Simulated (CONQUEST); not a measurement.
**Os: 7 runs along one coordinate**

System: Os (2 atoms in the cell).
Method: Kohn-Sham DFT of a periodic cell, PBE, PseudoDojo NC PBE, no spin polarisation (CONQUEST 1.3).

The 7 runs differ only in the geometry, by an even scaling of the cell at fixed fractional positions. The structure derives from an entry of the Crystallography Open Database.

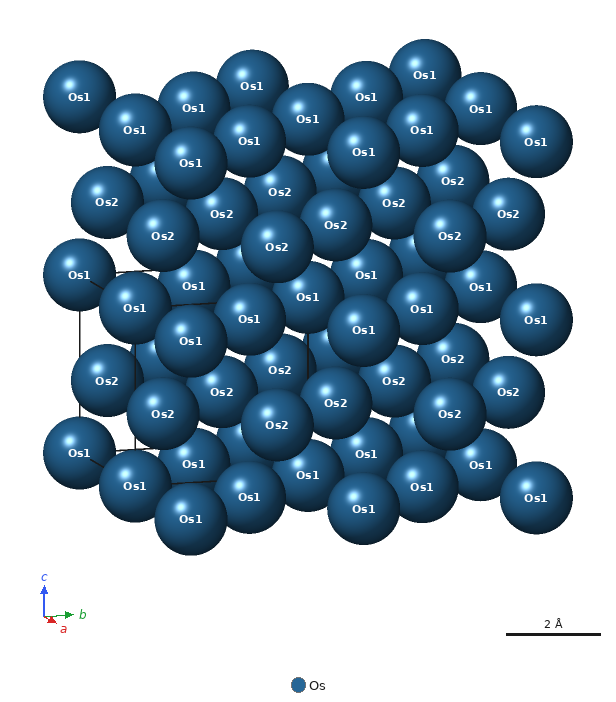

Figure 1. The structure of run 4 (spheres-only view of the cell 2 times as large as that of the calculation, set on its symmetry axes, repeated 2 × 2 × 2, seen slightly off an axis; atoms are numbered from 1 in the order of the input).

### Input of run 4
```
IO.Title Os
IO.Coordinates coords.dat
IO.FractionalAtomicCoords T
IO.Iprint 2
IO.Iprint_init 1
General.NumberOfSpecies 1
General.PseudopotentialType hamann
AtomMove.TypeOfRun static
AtomMove.FullStress T
Grid.PointsAlongX 32
Grid.PointsAlongY 32
Grid.PointsAlongZ 40
DM.SolutionMethod diagon
Diag.MPMesh T
Diag.GammaCentred T
Diag.MPMeshX 8
Diag.MPMeshY 8
Diag.MPMeshZ 6
Diag.kT 0.00183747
minE.SCTolerance 1e-6
SC.MaxIters 100
IO.AtomChargeOutput T
%block ChemicalSpeciesLabel
1 190.200 Os
%endblock
```

Command:
```bash
Conquest
```

Lattice vectors (Å) and fractional positions of run 4:
```
   2.750645    0.000000    0.000000
   0.000000    2.750645    0.000000
   0.000000    0.000000    3.890000
Os  0.000000  0.000000  0.000000
Os  0.500000  0.500000  0.500000
```

Run 5 has the same physical settings and fractional positions; its lattice vectors (Å) are:
```
   2.768862    0.000000    0.000000
   0.000000    2.768862    0.000000
   0.000000    0.000000    3.915762
```

### Results, with one run withheld

```csv
run,volume per atom (Å³),"free energy per atom, from the lowest run given (meV)",pressure (GPa)
1,13.833,41.27,20.96
2,14.127,11.98,11.03
3,14.422,0.00,1.90
4,14.716,3.60,−5.70
5,15.010,?,?
6,15.305,48.40,−18.58
7,15.599,87.58,−23.82
```

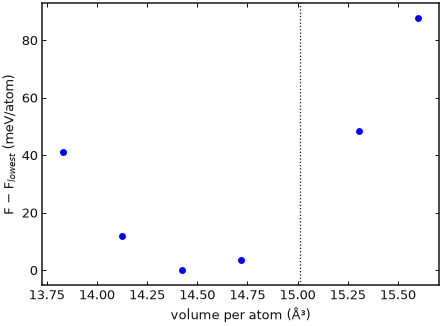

Figure 2. Free energy per atom of the runs given; the dotted line marks run 5.

Fit the runs given and predict run 5.

A cubic polynomial in V^(−2/3) (the Birch–Murnaghan form), fitted to the 6 runs given, misses them by at most 0.24 meV per atom. With x = V^(−2/3) − 0.16706 Å⁻², it reads F = 1.2853 − 3115.6 x + 1.4014e+06 x² + 4.9474e+06 x³ (meV per atom). At run 5 it gives 20.02 meV per atom, and the run itself gives 19.85. The slope of the fit gives a pressure −dF/dV of −12.43 GPa there, and the run prints −12.16 GPa. The two needn't agree exactly: the fit is approximate, and the printed stress carries an error of its own. The fit has its minimum at 14.501 Å³ per atom, where V d²F/dV² gives 394 GPa: the bulk modulus at this level, since symmetry fixes the shape and the positions.

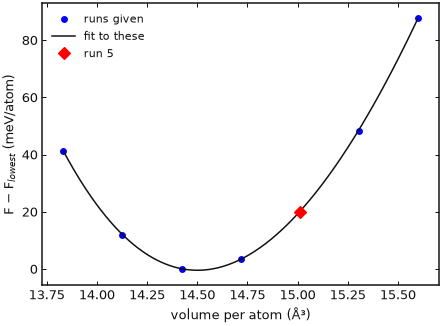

Figure 3. The fit and the withheld run.

### Some lines of the output (run 5)
```
[...]
          DFT Total Energy                 :      -202.334925893395081 Ha
          Free Energy (E-TS)               :      -202.345225318222674 Ha
          DFT Total Energy                 :      -202.344572638638795 Ha
          Free Energy (E-TS)               :      -202.345154967656015 Ha
          DFT Total Energy                 :      -202.344667394454291 Ha
          Free Energy (E-TS)               :      -202.345164029694416 Ha
          DFT Total Energy                 :      -202.344667529948651 Ha
          Free Energy (E-TS)               :      -202.345163381515704 Ha
          DFT Total Energy                 :      -202.344667130291953 Ha
          Free Energy (E-TS)               :      -202.345164028129233 Ha
          DFT Total Energy                 :      -202.344667774350967 Ha
      | Free Energy as E-TS      =      -202.345164028129233 Ha
      |* DFT total energy        =      -202.344667774350967 Ha
    force: Average pressure:    -12.16274101 GPa
```

Notes: Spin–orbit coupling is left out, which matters for Os. With a small basis of atomic orbitals these values can differ much from converged plane-wave results.

Cost: 7 timed runs behind this (PBE equation of state) took 95 s to 2 min of wall time each (median 98 s), on one thread of Intel Xeon Platinum 8259CL (Skylake/Cascade Lake). The hosts were shared with other jobs, which can slow a run.
